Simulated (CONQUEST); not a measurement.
**Single-point calculation at one volume of an equation of state of BN**

The run: single-point calculation at one volume of an equation of state of BN (Fmm2, 8 atoms in the cell). Method and program: Kohn-Sham DFT of a periodic cell, PBE, PseudoDojo NC PBE, no spin polarisation (CONQUEST 1.3).

The structure derives from a Materials Project entry. It belongs to a series of runs on one base structure; here: volume scaled by 1.06.

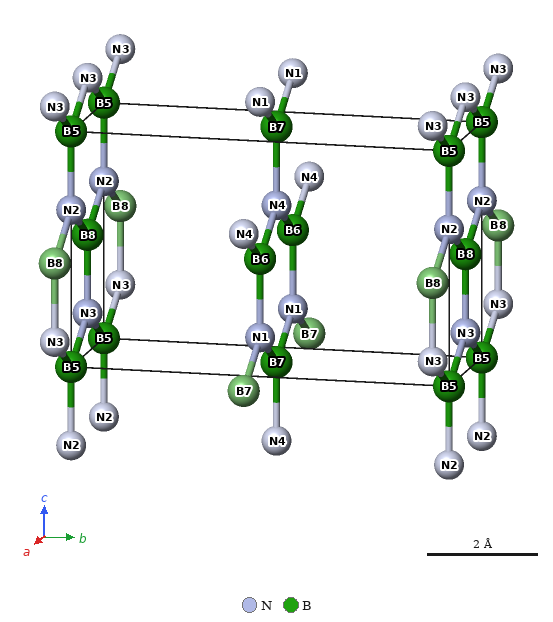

Fig. 1: The input geometry (ball-and-stick view of the cell of the calculation, set on other vectors, seen slightly off an axis; neighbours outside the cell are drawn fainter; atoms are numbered from 1 in the order of the input). Near neighbours in the crystal (not all of them lie inside the picture): N has 3 B at 1.47 Å; B has 3 N at 1.47 Å.

### Results in brief

- outcome: converged
- space group (tolerance 0.01 Å): Fmm2 (42)
- electrons treated: 32
- free energy: −1457.9355 eV
- Fermi energy: −4.941 eV
- gap on the k-point mesh: 3.74 eV
- pressure: −7.50 GPa
- largest force (length of the vector): 0.017 eV/Å
- hardware: 1 thread of Intel Xeon @ 2.90GHz (Ice Lake), 16 GiB of memory available, shared host
- wall time: 2.9 min
- peak memory: 1.1 GiB

### Input
```
IO.Title BN
IO.Coordinates coords.dat
IO.FractionalAtomicCoords T
IO.Iprint 2
IO.Iprint_init 1
General.NumberOfSpecies 2
General.PseudopotentialType hamann
AtomMove.TypeOfRun static
AtomMove.FullStress T
Grid.PointsAlongX 32
Grid.PointsAlongY 48
Grid.PointsAlongZ 80
DM.SolutionMethod diagon
Diag.MPMesh T
Diag.GammaCentred T
Diag.MPMeshX 11
Diag.MPMeshY 6
Diag.MPMeshZ 4
Diag.kT 0.00183747
minE.SCTolerance 1e-6
SC.MaxIters 100
IO.AtomChargeOutput T
%block ChemicalSpeciesLabel
1 14.010 N
2 10.810 B
%endblock
```

Run as:
```bash
Conquest
```

### What the program printed
```
Simulation cell dimensions:     4.8233 a0 x     8.3472 a0 x    13.4695 a0

      Atomic coordinates (a0)
         Atom         X         Y         Z  Species
            1    0.0000    1.3911    6.7347        1
            2    0.0000    5.5647    0.0000        1
            3    2.4116    1.3911    0.0000        1
            4    2.4116    5.5647    6.7347        1
            5    0.0000    0.0004    0.0000        2
            6    0.0000    4.1740    6.7347        2
            7    2.4116    0.0004    6.7347        2
            8    2.4116    4.1740    0.0000        2

         Monkhorst-Pack mesh:  11 x   6 x   4 gamma-centred
        This calculation includes non-local pseudopotentials,
         with a maximum core radius of      6.81425162

    Job title: BN
    Job to be run: static calculation

    Ground state search:
      Support functions represented with PAO basis
      1:1 PAO to SF mapping
      Non-spin-polarised electrons
      Solving for the K matrix using diagonalisation
      Using Fermi-Dirac smearing

    Integration grid size:     32 x   48 x   80

    Integration grid spacing:  0.151 a0 x 0.174 a0 x 0.168 a0

    Number of species:  2
    --------------------------------------------------------
    |   #  mass (au)  Charge (e)  SF Rad (a0)  NSF  Label  |
    --------------------------------------------------------
    |   1     14.010       5.000        5.739   13  N      |
    |   2     10.810       3.000        7.130   13  B      |
    --------------------------------------------------------
          SCF tolerance:                 0.00000100
          SCF iterations:               100

    The functional used will be GGA PBE96

           radial cut-off to be used is taken to be max PAO cut-off radius for this species:    5.483972

           greatest ang. mom. for making density from PAOs:  2

           radial cut-off to be used is taken to be max PAO cut-off radius for this species:    6.814252

           greatest ang. mom. for making density from PAOs:  2
    Minimum blocs/proc is     1920. Maximum blocs/proc is     1920
    set_atom_dens: In set_atomic_density, electrons :      32.000000000000
 matrix_size & matrix_size_padH =          104         104

    Screened ion int: energy:     -35.840640601158 Ha

    new_SC_potl: Starting.  Tolerance:  0.10000E-05

    PulayMixSC: Starting Pulay mixing, A_up =  0.500 A_dn =  0.500
    PulayMixSC: Spin non-polarised calculation.
          Harris-Foulkes Energy            :       -53.748043342462921 Ha
          (TS=0 as O(N) or entropic contribution is negligible)
          DFT Total Energy                 :       -53.363269960667196 Ha
          Total number of electrons        :        32.000000000000519
    PulayMixSC: Pulay iteration     1 residual:              0.10482E-01
          Harris-Foulkes Energy            :       -53.595516186345684 Ha
          (TS=0 as O(N) or entropic contribution is negligible)
          DFT Total Energy                 :       -53.554016907767107 Ha
          Total number of electrons        :        32.000007077833310
    PulayMixSC: Pulay iteration     2 residual:              0.47145E-02
          Harris-Foulkes Energy            :       -53.578939441395860 Ha
          (TS=0 as O(N) or entropic contribution is negligible)
          DFT Total Energy                 :       -53.577685156745389 Ha
          Total number of electrons        :        32.000009886102283
    PulayMixSC: Pulay iteration     3 residual:              0.16510E-02
          Harris-Foulkes Energy            :       -53.578176499747997 Ha
          (TS=0 as O(N) or entropic contribution is negligible)
          DFT Total Energy                 :       -53.578126708802309 Ha
          Total number of electrons        :        32.000013764689612
    PulayMixSC: Pulay iteration     4 residual:              0.19712E-03
          Harris-Foulkes Energy            :       -53.578142338021394 Ha
          (TS=0 as O(N) or entropic contribution is negligible)
          DFT Total Energy                 :       -53.578142208441072 Ha
          Total number of electrons        :        32.000013956332509
    PulayMixSC: Pulay iteration     5 residual:              0.19983E-04
          Harris-Foulkes Energy            :       -53.578142367474499 Ha
          (TS=0 as O(N) or entropic contribution is negligible)
          DFT Total Energy                 :       -53.578142372697897 Ha
          Total number of electrons        :        32.000013964980845
    PulayMixSC: Pulay iteration     6 residual:              0.30704E-05
          Harris-Foulkes Energy            :       -53.578142373721477 Ha
          (TS=0 as O(N) or entropic contribution is negligible)
          DFT Total Energy                 :       -53.578142373576412 Ha
          Total number of electrons        :        32.000013941190360
    PulayMixSC: Pulay iteration     7 residual:              0.25615E-06
    PulayMixSC: Reached SCF tolerance of  0.25615E-06 after      7 iterations
      | Number of electrons      =        32.000014
      |* band energy as 2Tr[K.H] =       -17.295868431590307 Ha
      |  screened ion-ion energy =       -35.840640601157993 Ha
      |  Ha correction           =        -2.680402174163751 Ha
      |  XC correction           =         2.238775528309481 Ha
      |* Harris-Foulkes energy   =       -53.578142373721477 Ha
      |* DFT total energy        =       -53.578142373576412 Ha
      |  estimated accuracy      =        -0.000000000145064 Ha

    force: Forces on atoms (Ha/a0)
    force:  Atom   X              Y              Z
    force:     1  -0.0000000000  -0.0003255185  -0.0000000000
    force:     2  -0.0000000000  -0.0003255185  -0.0000000000
    force:     3  -0.0000000000  -0.0003255185  -0.0000000000
    force:     4  -0.0000000000  -0.0003255185  -0.0000000000
    force:     5   0.0000000000   0.0003373077  -0.0000000005
    force:     6  -0.0000000000   0.0003373077  -0.0000000005
    force:     7   0.0000000000   0.0003373077  -0.0000000005
    force:     8   0.0000000000   0.0003373077  -0.0000000005

    force: Maximum force :        0.00033731(Ha/a0) on atom         8 in y direction
    force: Force Residual:        0.00033147 Ha/a0
    force: Total stress:         11.28711217     0.00000000     0.00000000 GPa
                             0.00000000    10.93986316     0.00000000
                             0.00000000     0.00000000     0.26188952
    force: Average pressure:     -7.49628828 GPa

    force: Finished force
    get_E_and_F: Change in energy during last step of electronic optimisation: -0.62470E-08

    BIBLIOGRAPHY: Please consider citing the following references in the conquest.bib file

    CONQUEST:         Bowler2002pt, Miyazaki2004, Nakata2020
    Basis:            Bowler2019
    DM:               Bowler:2006xr
    Pseudopotentials: Hamann2013, Bowler2019
    XC functional:    Perdew1996
```

### File coords.dat
```
    4.8232618934     0.0000000000     0.0000000000
    0.0000000000     8.3472014945     0.0000000000
    0.0000000000     0.0000000000    13.4694720985
8
  0.0000000000   0.1666513400   0.5000000000 1 T T T
  0.0000000000   0.6666513400   0.0000000000 1 T T T
  0.5000000000   0.1666513400   0.0000000000 1 T T T
  0.5000000000   0.6666513400   0.5000000000 1 T T T
  0.0000000000   0.0000486500   0.0000000000 2 T T T
  0.0000000000   0.5000486500   0.5000000000 2 T T T
  0.5000000000   0.0000486500   0.5000000000 2 T T T
  0.5000000000   0.5000486500   0.0000000000 2 T T T
```
